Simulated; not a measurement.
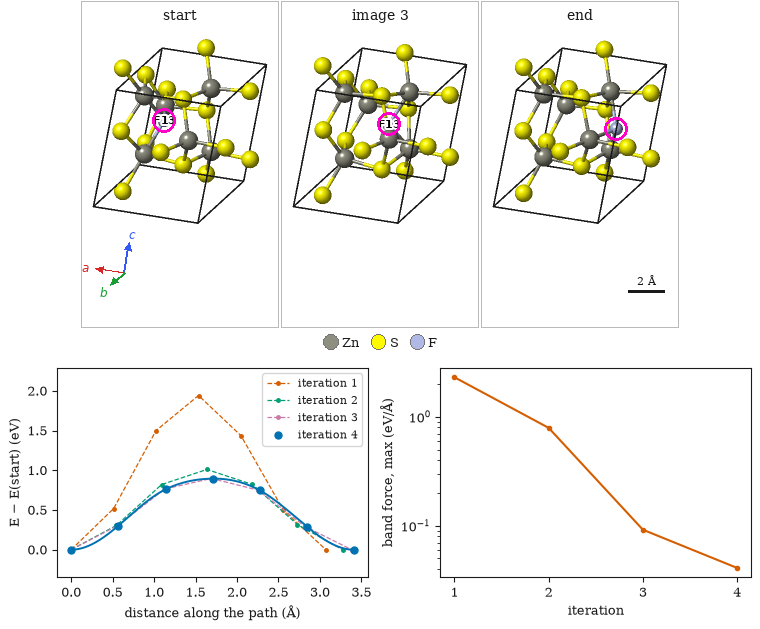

NEB run on a defect cell of composition Zn$_{6}$S$_{6}$F (cell charge −1) (13 atoms in the cell). Images are numbered from 0 (start) to 6 (end). The plot follows the band through its iterations. A ball-and-stick model of the simulation cell (origin moved), seen from a free direction. The moving atom is ringed, with any periodic copies. Bonds to atoms that aren't drawn are left out.

All numbers below come from DFT PBE, scalar-relativistic, plane waves, PAW. Settings: plane-wave cutoff 420 eV; k-point mesh 2 × 2 × 2; Gaussian smearing 0.02 eV; 5 movable images; climbing image.

Did the band converge, and can the barrier be trusted?

Answer. The run is converged, with reservations. The band converged in 4 iterations. The largest component of the band force went from 2.3 to 0.041 eV/Å. The climbing image converged on the top of the path. Its curvatures weren't checked. The first iteration put the highest image at 1.94 eV. The two ends have the same energy, and the highest point, image 3, lies 0.90 eV above the start.

Limits of the set-up: the periodic images lie only 6.3 Å apart, so the values are limited by the cell's size; the cell is charged, on a uniform background, and energies carry no finite-size correction.

The PBE path search behind this (13 atoms in its input) took 83 s of wall time on 4 threads of Intel Xeon Platinum 8259CL (Skylake/Cascade Lake), with a peak memory of 1.2 GiB. Command: `dft run input.yaml --threads 4 --pin off --max-ram 10240MiB --backend cpu --events-out ev --progress --plain --runs-dir out`. The host was shared, and the program was a development build.
